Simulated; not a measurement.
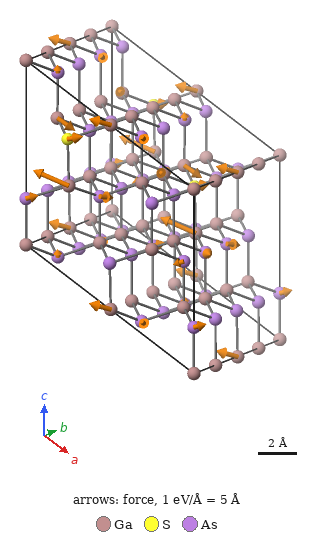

Starting geometry of a defect cell of composition Ga$_{16}$As$_{15}$S (cell charge +1) with the computed forces as orange arrows. A ball-and-stick model of the conventional cell (2 times the calculation's cell), seen slightly off an axis. Lengths and directions refer to the drawn axes.

Case: S on a As site (c), charge +1, atoms relaxed at the host's cell.

Theory: DFT PBEsol, scalar-relativistic, plane waves, PAW.

The input:
```yaml
crystal:
  lattice:
    - [-5.6579528183, 5.6579528183, -5.6579528183]
    - [5.6579528183, 5.6579528183, 5.6579528183]
    - [5.6579528183, -5.6579528183, -5.6579528183]
  atoms:
    - { symbol: Ga, position: [0.2504790923, 0.7520824702, 0.0051876975] }
    - { symbol: Ga, position: [-0.0006175678, -2.40996e-05, 0.0004515181] }
    - { symbol: Ga, position: [0.5023154243, 0.7451848544, 0.7460250305] }
    - { symbol: Ga, position: [0.7513288832, 0.2508609107, 0.0011080535] }
    - { symbol: Ga, position: [0.2500091013, 0.0004165472, 0.7484625129] }
    - { symbol: Ga, position: [0.5004776401, 0.4989073653, 0.00033666] }
    - { symbol: Ga, position: [0.0001277616, 0.2484629468, 0.749913224] }
    - { symbol: Ga, position: [0.7493662547, 0.7498717259, 0.5001039888] }
    - { symbol: Ga, position: [0.5004328013, -9.58334e-05, 0.4993001142] }
    - { symbol: Ga, position: [0.7493001669, 0.4993956434, 0.749861277] }
    - { symbol: Ga, position: [0.0001750915, 0.7496457385, 0.2489003127] }
    - { symbol: Ga, position: [0.250352232, 0.2486854613, 0.5002060927] }
    - { symbol: Ga, position: [-0.0016374596, 0.4951686436, 0.4977267071] }
    - { symbol: Ga, position: [0.7511853648, 0.000404663, 0.2508218645] }
    - { symbol: Ga, position: [0.5013747337, 0.2507349247, 0.25115803] }
    - { symbol: Ga, position: [0.2502929428, 0.4993690986, 0.2487877162] }
    - { symbol: S, position: [0.2534447725, 0.7515717559, 0.753417026] }
    - { symbol: As, position: [-0.0002251255, -0.0022588907, 0.7502720306] }
    - { symbol: As, position: [0.498232285, 0.7496033472, 0.4992080389] }
    - { symbol: As, position: [0.750365289, 0.2496396038, 0.7501032958] }
    - { symbol: As, position: [0.2502034807, -0.0024265457, 0.4994123046] }
    - { symbol: As, position: [0.4985513675, 0.4990760333, 0.7502278155] }
    - { symbol: As, position: [0.002045877, 0.2508496298, 0.5018265208] }
    - { symbol: As, position: [0.7504260754, 0.7497174695, 0.2501781589] }
    - { symbol: As, position: [0.5009498046, 0.0002350825, 0.2487914805] }
    - { symbol: As, position: [0.7517780772, 0.5017629508, 0.5019782572] }
    - { symbol: As, position: [-0.000506297, 0.7496385868, -0.00204197] }
    - { symbol: As, position: [0.2504821611, 0.2496829212, 0.2503383447] }
    - { symbol: As, position: [0.0023885562, 0.5016872582, 0.2514434286] }
    - { symbol: As, position: [0.7487645779, 0.0002564723, 0.0004677522] }
    - { symbol: As, position: [0.5007692223, 0.2482761246, 0.0005448947] }
    - { symbol: As, position: [0.2501912364, 0.4990012111, -0.0021193353] }
  host:
    lattice:
      - [0.0, 2.8289764091, 2.8289764091]
      - [2.8289764091, 0.0, 2.8289764091]
      - [2.8289764091, 2.8289764091, 0.0]
    atoms:
      - { symbol: Ga, position: [0.0, 0.0, 0.0] }
      - { symbol: As, position: [0.75, 0.75, 0.75] }
total_charge: 1
basis:
  ecutwfc: 420
  xc_grid: 2
kpoints:
  mp_grid: { grid: [3, 3, 3], shift: [0.0, 0.0, 0.0] }
hamiltonian:
  xc: pbesol
scf:
  occupations: { method: gaussian, width: 0.02 }
output:
  forces: true
  stress: false
  eigenvalues: true
  charged_corrections:
    defect_position: [0.25, 0.75, 0.75]
    epsilon: [[16.1952, 0.0, 0.0], [0.0, 16.1952, 0.0], [0.0, 0.0, 16.1952]]
  write_density: true
  write_potential: true
  elf: true
  volumetric_format: npy
relax:
  adjacent_minimum: "off"
  f_tol: 0.025
  max_steps: 45
```

Launched with:
```bash
dft run input.yaml --threads 4 --pin off --max-ram 8192MiB --backend cpu --events-out ev --progress --plain --runs-dir out
```

What follows when this structure is relaxed?

It isn't relaxed: the largest force vector, on Ga3, is 0.42 eV/Å. The final displacements follow the starting forces only in part (cosine between the two patterns 0.78). The energy falls by 20.3 meV per cell of the calculation in 2 geometry steps. The largest force component goes from 0.41 to 0.0021 eV/Å. Ga3 moves most: 0.047 Å along −a. By element the largest moves are Ga 0.047 Å, S 0.030 Å, As 0.005 Å. The cell doesn't change. Among the contacts that change: Ga13–S17 2.506 → 2.469 Å, Ga3–As22 2.414 → 2.444 Å, Ga3–As30 2.471 → 2.444 Å, Ga13–As23 2.420 → 2.444 Å. Bond angles that change, for instance: S17–Ga3–As30 106.2° → 108.6°.

Limits of the set-up: the cell is charged, on a uniform background, and energies carry no finite-size correction.

The PBEsol relaxation behind this (32 atoms in its input) took 7.9 min of wall time on 4 threads of Arm Neoverse V2, with a peak memory of 4.7 GiB. The machine was shared with other jobs. The program was a development build.
